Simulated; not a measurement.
## A point defect in InGaP2: an electron-density study

Supercell: a = 8.11 Å, b = 13.47 Å, c = 14.05 Å, α = 85.02°, β = 90.00°, γ = 81.35°.

Level of theory: DFT PBE, scalar-relativistic, plane waves, PAW.

Core electrons are frozen (PAW), so the maps are meaningful between the atoms, not at the nuclei.

Part 1: The defect

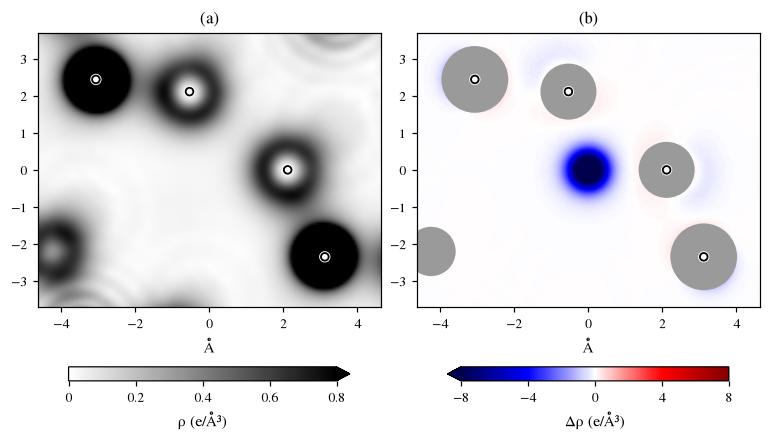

A point defect in InGaP2, in a 64-site supercell (relaxed): (a) valence pseudo-density and (b) its difference from the perfect crystal, on a plane through the defect site (centre) and two of its neighbours; periodic copies of the defect may show near the edges. Circles mark nuclei; grey discs cover the cores in (b).

Host space group R3m; k mesh 2×1×1, Gaussian smearing of 0.05 eV; spin-polarised. The host cell comes from a database of computed structures, not from a measurement. Periodic copies of the defect are only 8.1 Å apart, so its states may overlap. The defect started at one place with small seeded moments; other sites and spin states weren't tried.

> Which defect is it: a gallium vacancy, a phosphorus vacancy or an indium vacancy?

An indium vacancy: the site holds no atom, and the density that its bonds or shells gave is missing. Counted by group (filled d shells left out), the cell holds 3 valence electrons fewer than the perfect one.

Part 2: Spin

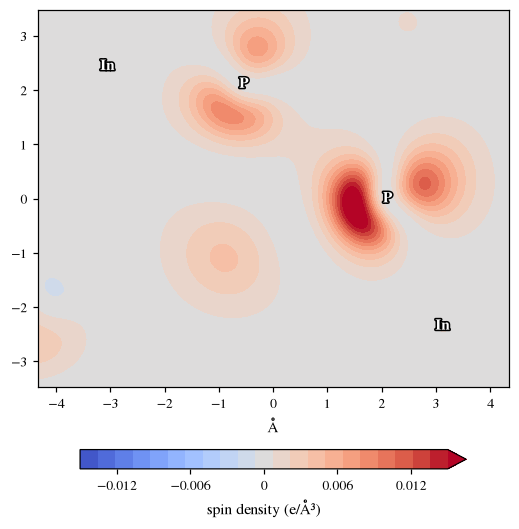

*An indium vacancy in InGaP2 (64-site supercell, relaxed). Spin density (up less down): a map on a plane through the defect site (centre) and two of its neighbours; periodic copies of the defect may show near the edges.*

> What does the spin density show?

The supercell carries 1.0 μB.
- The unpaired spin is localised: about 70 % of it stands above the even share that like atoms far from the site hold, and about 10 % lies on the three atoms within 2.2 Å of the site, out of 63. The largest shares are on one P atom 2.5 Å from the site (45 %) and two P atoms 6.1 Å from the site (10 % together).
- Shares are sums over atomic cells sized by the Bader volumes.

Part 3: Changing the charge

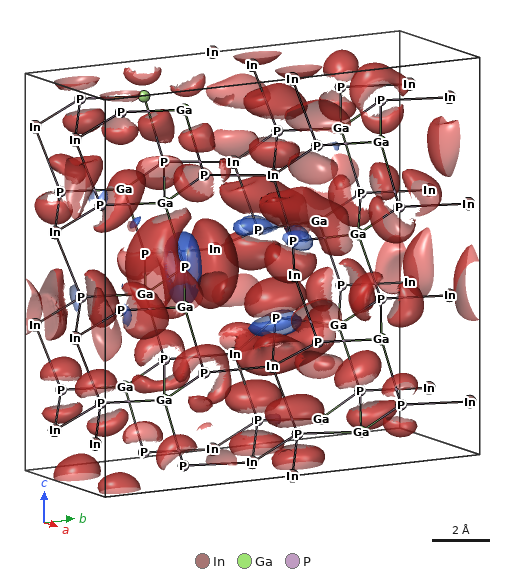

An indium vacancy in InGaP2 (64-site supercell, charge −1 at the neutral defect's positions). Change of density from the neutral defect, for each electron added, positive where density is gained: red surfaces at +0.0015 and blue ones at −0.0015 1/Å³, in the supercell (defect at the centre) seen slightly off an axis (the regions close to the nuclei are left out). Cores are masked to 0.9 Å (In), 0.8 Å (Ga) and 0.8 Å (P).

Host space group R3m; k mesh 2×1×1, Gaussian smearing of 0.05 eV; spin-polarised; the charge is compensated by a uniform background, with no correction for the cell's size. The host cell comes from a database of computed structures, not from a measurement. Periodic copies of the defect are only 8.1 Å apart, so its states may overlap. The defect started at one place with small seeded moments; other sites and spin states weren't tried.

> Where does the charge come from or go?

The map is the change of the whole density, so it holds the host's screening as well as the carrier: under 10 % of it stands above the even share that like atoms far from the site hold, and under 10 % lies on the three atoms within 2.2 Å of the site, out of 63. The largest shares are on one P atom 2.5 Å from the site (10 %).
Shares are sums over atomic cells sized by the Bader volumes.
The moment goes from 1.0 to 0.9 μB; a value that isn't whole means levels partly filled under the smearing.
The charged cell has no gap at its Fermi level and the moment changes by less than the charge: the charge is exchanged largely with partly filled bands or levels, so in this small cell it isn't a clean charge state of the defect, whatever the isolated defect does.
The neutral cell has no gap at its Fermi level: its highest electrons sit in a partly filled band, so moments needn't be whole; PBE's narrow gaps, its spreading of carriers and the small cell can add to this.

Run times: 2.3 min (neutral defect), 14 s (perfect supercell) and 2.6 min (charged defect), on 8 threads of Arm Neoverse V2, on a shared host.
